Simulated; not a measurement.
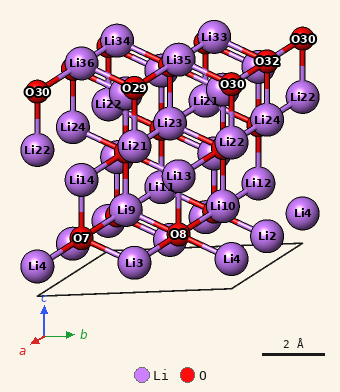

This is the input geometry for a constrained relaxation of a slab of composition Li$_{2}$O (cut from the Fm-3m phase). A ball-and-stick model of the cell of the calculation, outlined in the plane, without the vacuum, seen slightly off an axis.

Case: clean slab, lower planes held. The slab is the (1 1 1) face of Li2O. 16 atoms are held fixed.

All numbers below come from DFT PBE+D3(BJ), scalar-relativistic, plane waves, PAW.

The input:
```yaml
crystal:
  lattice:
    - [6.3987489444, 0.0, 0.0]
    - [-3.1993744722, 5.5414791383, 0.0]
    - [0.0, 0.0, 22.5306957942]
  atoms:
    - { symbol: Li, position: [0.5, 0.5, 0.3550711471] }
    - { symbol: Li, position: [0.5, 0.0, 0.3550711471] }
    - { symbol: Li, position: [0.0, 0.5, 0.3550711471] }
    - { symbol: Li, position: [0.0, 0.0, 0.3550711471] }
    - { symbol: O, position: [0.3333333333, 0.1666666667, 0.3840569177] }
    - { symbol: O, position: [0.3333333333, 0.6666666667, 0.3840569177] }
    - { symbol: O, position: [0.8333333333, 0.1666666667, 0.3840569177] }
    - { symbol: O, position: [0.8333333333, 0.6666666667, 0.3840569177] }
    - { symbol: Li, position: [0.6666666667, 0.3333333333, 0.4130426882] }
    - { symbol: Li, position: [0.6666666667, 0.8333333333, 0.4130426882] }
    - { symbol: Li, position: [0.1666666667, 0.3333333333, 0.4130426882] }
    - { symbol: Li, position: [0.1666666667, 0.8333333333, 0.4130426882] }
    - { symbol: Li, position: [0.8333333333, 0.6666666667, 0.4710142294] }
    - { symbol: Li, position: [0.8333333333, 0.1666666667, 0.4710142294] }
    - { symbol: Li, position: [0.3333333333, 0.6666666667, 0.4710142294] }
    - { symbol: Li, position: [0.3333333333, 0.1666666667, 0.4710142294] }
    - { symbol: O, position: [0.6666666667, 0.3333333333, 0.5] }
    - { symbol: O, position: [0.6666666667, 0.8333333333, 0.5] }
    - { symbol: O, position: [0.1666666667, 0.3333333333, 0.5] }
    - { symbol: O, position: [0.1666666667, 0.8333333333, 0.5] }
    - { symbol: Li, position: [0.0, 0.5, 0.5289857706] }
    - { symbol: Li, position: [0.0, 0.0, 0.5289857706] }
    - { symbol: Li, position: [0.5, 0.5, 0.5289857706] }
    - { symbol: Li, position: [0.5, 0.0, 0.5289857706] }
    - { symbol: Li, position: [0.1666666667, 0.8333333333, 0.5869573118] }
    - { symbol: Li, position: [0.1666666667, 0.3333333333, 0.5869573118] }
    - { symbol: Li, position: [0.6666666667, 0.8333333333, 0.5869573118] }
    - { symbol: Li, position: [0.6666666667, 0.3333333333, 0.5869573118] }
    - { symbol: O, position: [0.0, 0.5, 0.6159430823] }
    - { symbol: O, position: [0.0, 0.0, 0.6159430823] }
    - { symbol: O, position: [0.5, 0.5, 0.6159430823] }
    - { symbol: O, position: [0.5, 0.0, 0.6159430823] }
    - { symbol: Li, position: [0.3333333333, 0.6666666667, 0.6449288529] }
    - { symbol: Li, position: [0.3333333333, 0.1666666667, 0.6449288529] }
    - { symbol: Li, position: [0.8333333333, 0.6666666667, 0.6449288529] }
    - { symbol: Li, position: [0.8333333333, 0.1666666667, 0.6449288529] }
basis:
  ecutwfc: 420
kpoints:
  mp_grid: { grid: [3, 3, 1] }
hamiltonian:
  xc: pbe
  dispersion: d3bj
scf:
  occupations: { method: gaussian, width: 0.05 }
output:
  forces: true
  eigenvalues: true
  write_density: true
  write_potential: true
  elf: true
  volumetric_format: npy
relax:
  adjacent_minimum: "off"
  f_tol: 0.03
  max_steps: 70
  constraints: [{ sites: [0, 1, 2, 3, 4, 5, 6, 7, 8, 9, 10, 11, 12, 13, 14, 15] }]
efield:
  axis: 3
  dipole_correction: true
  ramp_width: 0.04
```

Run as
```bash
dft run input.yaml --threads 4 --pin off --max-ram 12288MiB --backend cpu --events-out ev --progress --plain --runs-dir out
```

Question: Where does the constrained relaxation end?

Answer: The largest moves, 0.043 Å, are those of O29, O30, O31 and O32. O29 goes along the normal (+c). Largest moves by element: O 0.043 Å, Li 0.017 Å. The cell doesn't change. Among the contacts that change: Li21–O29 1.959 → 1.987 Å, O29–Li33 1.959 → 1.948 Å, Li13–Li21 2.262 → 2.271 Å, Li10–O18 1.959 → 1.968 Å. Over 2 accepted moves (3 points after the start) the energy falls by 23.0 meV per cell of the calculation. Largest force component left free by the constraints: 0.33 eV/Å at the start, 0.025 eV/Å at the end. 1 step only repeated the SCF at the same geometry.

Step by step:

```json
{"step": "0", "E − E(0), meV/atom": "0.00", "largest force component, eV/Å": "0.3328", "note": ""}
{"step": "1", "E − E(0), meV/atom": "-0.49", "largest force component, eV/Å": "0.1472", "note": ""}
{"step": "2", "E − E(0), meV/atom": "-0.64", "largest force component, eV/Å": "0.0249", "note": ""}
{"step": "3", "E − E(0), meV/atom": "-0.64", "largest force component, eV/Å": "0.0250", "note": "same geometry, SCF repeated"}
```

A run of the PBE+D3(BJ) relaxation behind this (36 atoms in its input) took 32 s (wall time) on 4 threads of Arm Neoverse V1, with a peak memory of 1.4 GiB. The host was shared, so the time is rough. The program was a development build.
